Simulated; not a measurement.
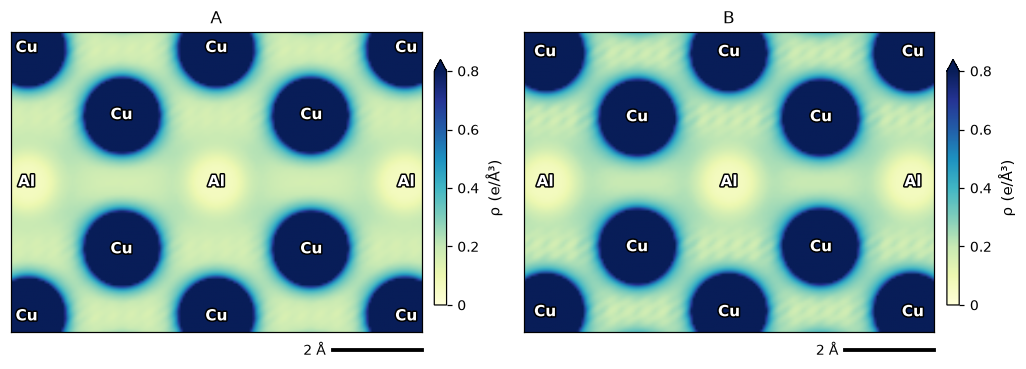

AlCu3. The valence pseudo-density of two cells that differ in size, on the (11̄0) plane of each (indices in the axes of the calculation cell), at one length scale and on one colour scale; one has 12.5 and the other 13.8 Å³ an atom.

Computed with an electronic-structure code, DFT PBE, scalar-relativistic, plane waves, PAW.

The larger cell:

```
CELL_PARAMETERS angstrom
0.00000 3.02168 3.02168
3.02168 0.00000 3.02168
3.02168 3.02168 0.00000
ATOMIC_POSITIONS crystal
Al 0.00000 0.00000 0.00000
Cu 0.50000 0.50000 0.50000
Cu 0.25000 0.25000 0.25000
Cu 0.75000 0.75000 0.75000
```

The smaller cell: a = 4.140 Å, b = 4.140 Å, c = 4.140 Å, α = 60.00°, β = 60.00°, γ = 60.00°.

> Which panel shows the smaller cell, and what does the compression change?

Panel B is the smaller cell, by 9 % in volume. From the larger cell to the smaller, Al–Cu goes from 2.62 to 2.54 Å, and the density at its midpoint from 0.24 to 0.27 e/Å³; Cu–Cu goes from 2.62 to 2.54 Å, and the density at its midpoint from 0.24 to 0.28 e/Å³; the pressure goes from −10 to 0.0 GPa.

Wall-clock times with 4 atoms in the input: PBE single point, 8.3 s on one thread of Intel Xeon Platinum 8259CL (Skylake/Cascade Lake); PBE cell relaxation, 19 s on one thread of Intel Xeon 6975P-C (Granite Rapids). Each time covers all that its run computed. The hosts were shared, and the program was a development build.
